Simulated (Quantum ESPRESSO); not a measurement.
Run report: HgS, band-structure run (part 1 of 2)

- system: HgS (F-43m, 2 atoms in the cell)
- method: Kohn-Sham DFT of a periodic cell, PW86PBE, PseudoDojo 0.4.1 SR PBE standard, no spin polarisation (Quantum ESPRESSO 7.5)

The structure derives from an entry of the Crystallography Open Database.

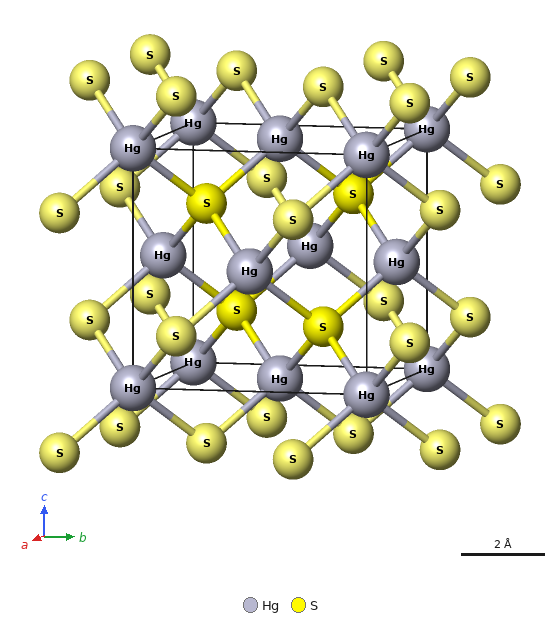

*The structure (ball-and-stick view of the cell 4 times as large as that of the calculation, set on its symmetry axes, seen slightly off an axis; neighbours outside the cell are drawn fainter). An atom can appear more than once, as a periodic image.*

**The input**
```
&CONTROL
  calculation = 'scf'
  prefix = 'pwscf'
  outdir = './tmp'
  pseudo_dir = './pseudo'
  tprnfor = .true.
  tstress = .true.
  disk_io = 'low'
/
&SYSTEM
  ibrav = 0
  nat = 2
  ntyp = 2
  ecutwfc = 66
  nbnd = 20
  input_dft = 'pw86pbe'
  occupations = 'smearing'
  smearing = 'fd'
  degauss = 0.00367493
/
&ELECTRONS
  conv_thr = 4d-10
  electron_maxstep = 120
  mixing_beta = 0.5
/
ATOMIC_SPECIES
Hg   200.5920 Hg.upf
S     32.0600 S.upf
CELL_PARAMETERS angstrom
   0.0000000000    2.9258500000    2.9258500000
   2.9258500000    0.0000000000    2.9258500000
   2.9258500000    2.9258500000    0.0000000000
ATOMIC_POSITIONS crystal
Hg     0.0000000000    0.0000000000    0.0000000000
S      0.7500000000    0.7500000000    0.7500000000
K_POINTS automatic
8 8 8 0 0 0
```

**File bands.in**
```
&CONTROL
  calculation = 'bands'
  prefix = 'pwscf'
  outdir = './tmp'
  pseudo_dir = './pseudo'
  disk_io = 'low'
  verbosity = 'high'
/
&SYSTEM
  ibrav = 0
  nat = 2
  ntyp = 2
  ecutwfc = 66
  nbnd = 20
  input_dft = 'pw86pbe'
  occupations = 'smearing'
  smearing = 'fd'
  degauss = 0.00367493
/
&ELECTRONS
  conv_thr = 1d-08
  electron_maxstep = 120
  mixing_beta = 0.5
  diago_full_acc = .true.
/
ATOMIC_SPECIES
Hg   200.5920 Hg.upf
S     32.0600 S.upf
CELL_PARAMETERS angstrom
   0.0000000000    2.9258500000    2.9258500000
   2.9258500000    0.0000000000    2.9258500000
   2.9258500000    2.9258500000    0.0000000000
ATOMIC_POSITIONS crystal
Hg     0.0000000000    0.0000000000    0.0000000000
S      0.7500000000    0.7500000000    0.7500000000
K_POINTS crystal
60
 0.0000000000  0.0000000000  0.0000000000 1
 0.0625000000  0.0000000000  0.0625000000 1
 0.1250000000  0.0000000000  0.1250000000 1
 0.1875000000  0.0000000000  0.1875000000 1
 0.2500000000  0.0000000000  0.2500000000 1
 0.3125000000  0.0000000000  0.3125000000 1
 0.3750000000  0.0000000000  0.3750000000 1
 0.4375000000  0.0000000000  0.4375000000 1
 0.5000000000  0.0000000000  0.5000000000 1
 0.5000000000  0.0625000000  0.5625000000 1
 0.5000000000  0.1250000000  0.6250000000 1
 0.5000000000  0.1875000000  0.6875000000 1
 0.5000000000  0.2500000000  0.7500000000 1
 0.4375000000  0.3125000000  0.7500000000 1
 0.3750000000  0.3750000000  0.7500000000 1
 0.3375000000  0.3375000000  0.6750000000 1
 0.3000000000  0.3000000000  0.6000000000 1
 0.2625000000  0.2625000000  0.5250000000 1
 0.2250000000  0.2250000000  0.4500000000 1
 0.1875000000  0.1875000000  0.3750000000 1
 0.1500000000  0.1500000000  0.3000000000 1
 0.1125000000  0.1125000000  0.2250000000 1
 0.0750000000  0.0750000000  0.1500000000 1
 0.0375000000  0.0375000000  0.0750000000 1
 0.0000000000  0.0000000000  0.0000000000 1
 0.0625000000  0.0625000000  0.0625000000 1
 0.1250000000  0.1250000000  0.1250000000 1
 0.1875000000  0.1875000000  0.1875000000 1
 0.2500000000  0.2500000000  0.2500000000 1
 0.3125000000  0.3125000000  0.3125000000 1
 0.3750000000  0.3750000000  0.3750000000 1
 0.4375000000  0.4375000000  0.4375000000 1
 0.5000000000  0.5000000000  0.5000000000 1
 0.5250000000  0.4500000000  0.5250000000 1
 0.5500000000  0.4000000000  0.5500000000 1
 0.5750000000  0.3500000000  0.5750000000 1
 0.6000000000  0.3000000000  0.6000000000 1
 0.6250000000  0.2500000000  0.6250000000 1
 0.5833333333  0.2500000000  0.6666666667 1
 0.5416666667  0.2500000000  0.7083333333 1
 0.5000000000  0.2500000000  0.7500000000 1
 0.5000000000  0.2857142857  0.7142857143 1
 0.5000000000  0.3214285714  0.6785714286 1
 0.5000000000  0.3571428571  0.6428571429 1
 0.5000000000  0.3928571429  0.6071428571 1
 0.5000000000  0.4285714286  0.5714285714 1
 0.5000000000  0.4642857143  0.5357142857 1
 0.5000000000  0.5000000000  0.5000000000 1
 0.4821428571  0.4821428571  0.5357142857 1
 0.4642857143  0.4642857143  0.5714285714 1
 0.4464285714  0.4464285714  0.6071428571 1
 0.4285714286  0.4285714286  0.6428571429 1
 0.4107142857  0.4107142857  0.6785714286 1
 0.3928571429  0.3928571429  0.7142857143 1
 0.3750000000  0.3750000000  0.7500000000 1
 0.6250000000  0.2500000000  0.6250000000 1
 0.5937500000  0.1875000000  0.5937500000 1
 0.5625000000  0.1250000000  0.5625000000 1
 0.5312500000  0.0625000000  0.5312500000 1
 0.5000000000  0.0000000000  0.5000000000 1
```

Command:
```bash
OMP_NUM_THREADS=1 pw.x -in pw.in > pw.out
OMP_NUM_THREADS=1 pw.x -in bands.in > bands.out
```

**Log**
```
This program is part of the open-source Quantum ESPRESSO suite
     for quantum simulation of materials; please cite
         "P. Giannozzi et al., J. Phys.:Condens. Matter 21 395502 (2009);
         "P. Giannozzi et al., J. Phys.:Condens. Matter 29 465901 (2017);
         "P. Giannozzi et al., J. Chem. Phys. 152 154105 (2020);
          URL
     in publications or presentations arising from this work. More details at

     IMPORTANT: XC functional enforced from input :
     Exchange-correlation= PW86PBE
                           (   1   4  21   4   0   0   0)
     Any further DFT definition will be discarded
     Please, verify this is what you really want

     Message from routine setup:
     using ibrav=0 with symmetry is DISCOURAGED, use correct ibrav instead

     G-vector sticks info
     --------------------
     sticks:   dense  smooth     PW     G-vecs:    dense   smooth      PW
     Sum        1111    1111    313                24357    24357    3839

     Using Slab Decomposition

     bravais-lattice index     =            0
     lattice parameter (alat)  =       7.8193  a.u.
     unit-cell volume          =     338.0514 (a.u.)^3
     number of atoms/cell      =            2
     number of atomic types    =            2
     number of electrons       =        26.00
     number of Kohn-Sham states=           20
     kinetic-energy cutoff     =      66.0000  Ry
     charge density cutoff     =     264.0000  Ry
     scf convergence threshold =      4.0E-10
     mixing beta               =       0.5000
     number of iterations used =            8  plain     mixing
     Exchange-correlation= PW86PBE
                           (   1   4  21   4   0   0   0)

     celldm(1)=   7.819265  celldm(2)=   0.000000  celldm(3)=   0.000000
     celldm(4)=   0.000000  celldm(5)=   0.000000  celldm(6)=   0.000000

     crystal axes: (cart. coord. in units of alat)
               a(1) = (   0.000000   0.707107   0.707107 )
               a(2) = (   0.707107   0.000000   0.707107 )
               a(3) = (   0.707107   0.707107   0.000000 )

     reciprocal axes: (cart. coord. in units 2 pi/alat)
               b(1) = ( -0.707107  0.707107  0.707107 )
               b(2) = (  0.707107 -0.707107  0.707107 )
               b(3) = (  0.707107  0.707107 -0.707107 )

     PseudoPot. # 1 for Hg read from file:
     Hg.upf
     Pseudo is Norm-conserving + core correction, Zval = 20.0
     Generated using ONCVPSP code by D. R. Hamann
     Using radial grid of 1262 points,  7 beta functions with:
                l(1) =   0
                l(2) =   0
                l(3) =   1
                l(4) =   1
                l(5) =   2
                l(6) =   2
                l(7) =   3

     PseudoPot. # 2 for S  read from file:
     S.upf
     Pseudo is Norm-conserving + core correction, Zval =  6.0
     Generated using ONCVPSP code by D. R. Hamann
     Using radial grid of 1146 points,  6 beta functions with:
                l(1) =   0
                l(2) =   0
                l(3) =   1
                l(4) =   1
                l(5) =   2
                l(6) =   2

     atomic species   valence    mass     pseudopotential
     Hg               20.00   200.59200     Hg( 1.00)
     S                 6.00    32.06000     S ( 1.00)

     24 Sym. Ops. (no inversion) found

   Cartesian axes

     site n.     atom                  positions (alat units)
         1        Hg     tau(   1) = (   0.0000000   0.0000000   0.0000000  )
         2        S      tau(   2) = (   1.0606602   1.0606602   1.0606602  )

     number of k points=    29  Fermi-Dirac smearing, width (Ry)=  0.0037
                       cart. coord. in units 2pi/alat
        k(    1) = (   0.0000000   0.0000000   0.0000000), wk =   0.0039062
        k(    2) = (   0.0883883   0.0883883  -0.0883883), wk =   0.0312500
        k(    3) = (   0.1767767   0.1767767  -0.1767767), wk =   0.0312500
        k(    4) = (   0.2651650   0.2651650  -0.2651650), wk =   0.0312500
        k(    5) = (  -0.3535534  -0.3535534   0.3535534), wk =   0.0156250
        k(    6) = (   0.1767767   0.0000000   0.0000000), wk =   0.0234375
        k(    7) = (   0.2651650   0.0883883  -0.0883883), wk =   0.0937500
        k(    8) = (   0.3535534   0.1767767  -0.1767767), wk =   0.0937500
        k(    9) = (  -0.2651650  -0.4419417   0.4419417), wk =   0.0937500
        k(   10) = (  -0.1767767  -0.3535534   0.3535534), wk =   0.0937500
        k(   11) = (  -0.0883883  -0.2651650   0.2651650), wk =   0.0937500
        k(   12) = (   0.0000000  -0.1767767   0.1767767), wk =   0.0468750
        k(   13) = (   0.3535534   0.0000000   0.0000000), wk =   0.0234375
        k(   14) = (   0.4419417   0.0883883  -0.0883883), wk =   0.0937500
        k(   15) = (  -0.1767767  -0.5303301   0.5303301), wk =   0.0937500
        k(   16) = (  -0.0883883  -0.4419417   0.4419417), wk =   0.0937500
        k(   17) = (   0.0000000  -0.3535534   0.3535534), wk =   0.0468750
        k(   18) = (   0.5303301  -0.0000000   0.0000000), wk =   0.0234375
        k(   19) = (  -0.0883883  -0.6187184   0.6187184), wk =   0.0937500
        k(   20) = (   0.0000000  -0.5303301   0.5303301), wk =   0.0468750
        k(   21) = (  -0.7071068   0.0000000   0.0000000), wk =   0.0117188
        k(   22) = (   0.3535534   0.1767767   0.0000000), wk =   0.0937500
        k(   23) = (  -0.2651650  -0.4419417   0.6187184), wk =   0.1875000
        k(   24) = (  -0.1767767  -0.3535534   0.5303301), wk =   0.0937500
        k(   25) = (  -0.1767767  -0.5303301   0.7071068), wk =   0.0937500
        k(   26) = (  -0.0883883  -0.4419417   0.6187184), wk =   0.1875000
        k(   27) = (   0.0000000  -0.3535534   0.5303301), wk =   0.0937500
        k(   28) = (  -0.7071068   0.1767767  -0.0000000), wk =   0.0468750
        k(   29) = (  -0.7071068   0.3535534   0.0000000), wk =   0.0234375

     Dense  grid:    24357 G-vectors     FFT dimensions: (  45,  45,  45)

     Initial potential from superposition of free atoms

     starting charge      25.9999, renormalised to      26.0000
     Starting wfcs are   14 randomized atomic wfcs +    6 random wfcs

     Self-consistent Calculation

     iteration #  1     ecut=    66.00 Ry     beta= 0.50
     Davidson diagonalization with overlap
     ethr =  1.00E-02,  avg # of iterations =  6.0

     Threshold (ethr) on eigenvalues was too large:
     Diagonalizing with lowered threshold

     Davidson diagonalization with overlap
     ethr =  4.30E-04,  avg # of iterations =  2.3

     total energy              =    -355.34881002 Ry
     estimated scf accuracy    <       0.11077428 Ry

     iteration #  2     ecut=    66.00 Ry     beta= 0.50
     Davidson diagonalization with overlap
     ethr =  4.26E-04,  avg # of iterations =  2.3

     total energy              =    -355.37994255 Ry
     estimated scf accuracy    <       0.01495858 Ry

     iteration #  3     ecut=    66.00 Ry     beta= 0.50
     Davidson diagonalization with overlap
     ethr =  5.75E-05,  avg # of iterations =  2.8

     total energy              =    -355.38254530 Ry
     estimated scf accuracy    <       0.00096377 Ry

     iteration #  4     ecut=    66.00 Ry     beta= 0.50
     Davidson diagonalization with overlap
     ethr =  3.71E-06,  avg # of iterations =  5.0

     total energy              =    -355.38261007 Ry
     estimated scf accuracy    <       0.00003991 Ry

     iteration #  5     ecut=    66.00 Ry     beta= 0.50
     Davidson diagonalization with overlap
     ethr =  1.54E-07,  avg # of iterations =  1.9

     total energy              =    -355.38261325 Ry
     estimated scf accuracy    <       0.00000215 Ry

     iteration #  6     ecut=    66.00 Ry     beta= 0.50
     Davidson diagonalization with overlap
     ethr =  8.25E-09,  avg # of iterations =  2.0

     total energy              =    -355.38261352 Ry
     estimated scf accuracy    <       0.00000003 Ry

     iteration #  7     ecut=    66.00 Ry     beta= 0.50
     Davidson diagonalization with overlap
     ethr =  1.00E-10,  avg # of iterations =  3.1
```

The PW86PBE band structure behind this (2 atoms in its input) took 53 s (wall time) on one thread of AMD EPYC 7B13 (Zen 3). The host was shared with other jobs.
